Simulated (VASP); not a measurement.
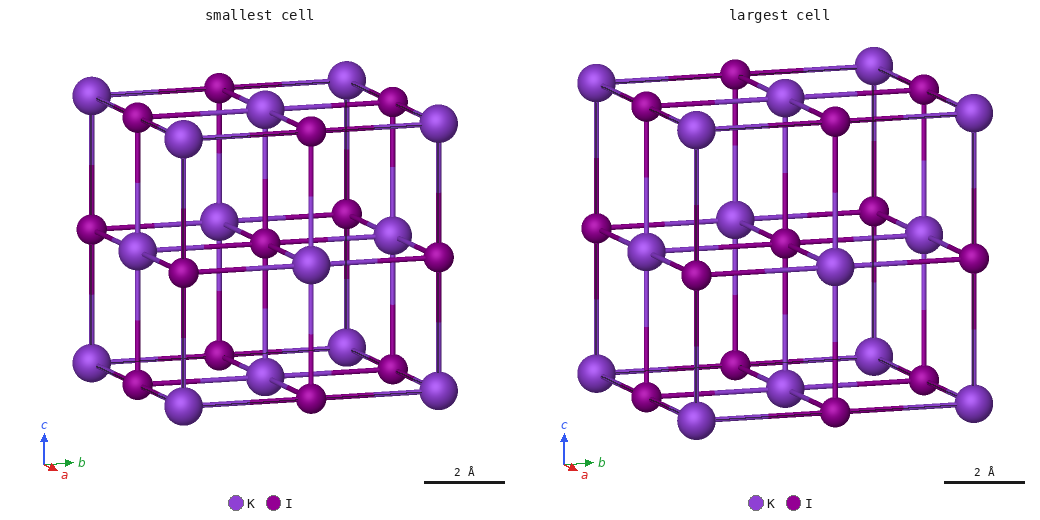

KI, rock salt (NaCl type), space group Fm-3m (No. 225), relaxed (cell and atoms, zero pressure) with nine functionals; the smallest and the largest of the relaxed conventional cells are drawn to one scale (sticks follow a distance rule). The start was a structure as deposited in the Crystallography Open Database.

Alike in all runs: VASP 6.6.1; cutoff 600 eV; k mesh 7 × 7 × 7 on the run's cell of 2 atoms; occupations fermi-dirac, width 0.05 eV; no spin polarisation; no spin-orbit coupling. LDA runs use LDA potentials, the others PBE ones.

| level | volume (Å³/atom) | a (Å) | gap (eV) |
| --- | --- | --- | --- |
| LDA | 39.78 | 6.828 | 3.87 |
| vdW-DF-cx | 44.09 | 7.066 | 4.02 |
| AM05 | ? | ? | ? |
| optB88-vdW | 43.33 | 7.025 | 3.91 |
| RPBE | 51.19 | 7.426 | 3.94 |
| rev-vdW-DF2 | 43.49 | 7.033 | 3.83 |
| PBE | 46.42 | 7.188 | 3.85 |
| SCAN | 44.05 | 7.063 | 4.55 |
| PW91 | 46.37 | 7.185 | 3.87 |

Question: Fill in the row of AM05.

Answer: Volume 45.82 Å³/atom; a 7.157 Å; gap 3.94 eV. That is between vdW-DF-cx and PW91 in volume.

Question: Order the levels by the relaxed volume, smallest first.

Answer: LDA (39.78 Å³/atom), optB88-vdW (43.33 Å³/atom), rev-vdW-DF2 (43.49 Å³/atom), SCAN (44.05 Å³/atom), vdW-DF-cx (44.09 Å³/atom), AM05 (45.82 Å³/atom), PW91 (46.37 Å³/atom), PBE (46.42 Å³/atom), RPBE (51.19 Å³/atom). Rows within a few tenths of a per cent can't be told apart.

Gaps are the least found on the k-mesh; a mesh with odd divisions misses some points on the zone boundary, so where the band edges lie there the true gap is smaller.

Notes on single rows: RPBE: the volume moved by over fifteen percent; RPBE: the volume moved by +16 % from the deposited cell, more than functionals usually miss.

Caveat: rows whose functional differs from that of their potentials carry a shift in pressure and volume, which can reorder them; spin-orbit coupling is left out, which shifts the gaps of compounds of heavy elements.

Timing: 9 timed runs behind this (inputs of 2 atoms) needed 65 s to 6.5 min of wall time each (median 1.7 min), on one MPI rank of Intel Xeon Platinum 8488C (Sapphire Rapids). For example: PW91 cell relaxation, 65 s; LDA cell relaxation, 90 s; AM05 cell relaxation, 97 s; SCAN cell relaxation, 2.1 min; vdW-DF-cx cell relaxation, 2.3 min; optB88-vdW cell relaxation, 6.5 min. Launch command: `mpirun -np 1 vasp_std > vasp.out`. This isn't a like-for-like benchmark. The hosts were shared with other jobs.
